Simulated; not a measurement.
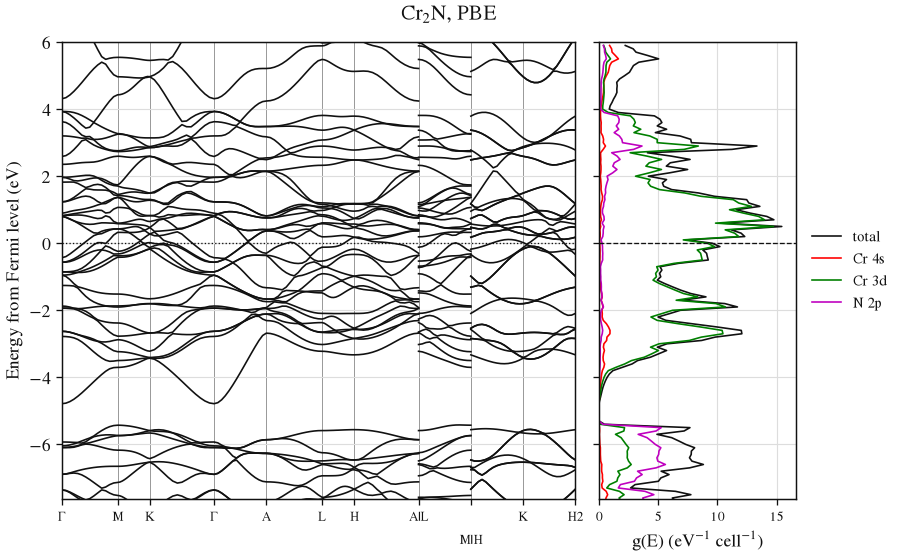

Band structure and density of states of Cr2N, space group P-31m (No. 162), 9 atoms in the cell. Computed with an electronic-structure code: DFT PBE, scalar-relativistic, plane waves, PAW, no spin polarisation, 12×12×8 k mesh, 420 eV cutoff, Gaussian smearing of 0.1 eV. Energies are counted from the Fermi level. The partial curves are projected on Löwdin-orthogonalised atomic shells.

A metal: 3 bands cross the Fermi level along this path. At Γ the nearest levels lie 0.43 eV below and 0.80 eV above the Fermi level. The density of states at the Fermi level is about 9.7 per eV and cell (mean within 0.25 eV), or 1.1 per atom. By projected weight, the states within 0.3 eV of the Fermi level are Cr 3d almost alone.

The run has no spin polarisation, so a magnetic state may lie lower.

The PBE single point behind this (9 atoms in its input) took 4.8 min of wall time on one thread of Intel Xeon at 2.7 GHz, with a peak memory of 1.1 GiB. The host was shared, so the time is rough. The program was a development build.
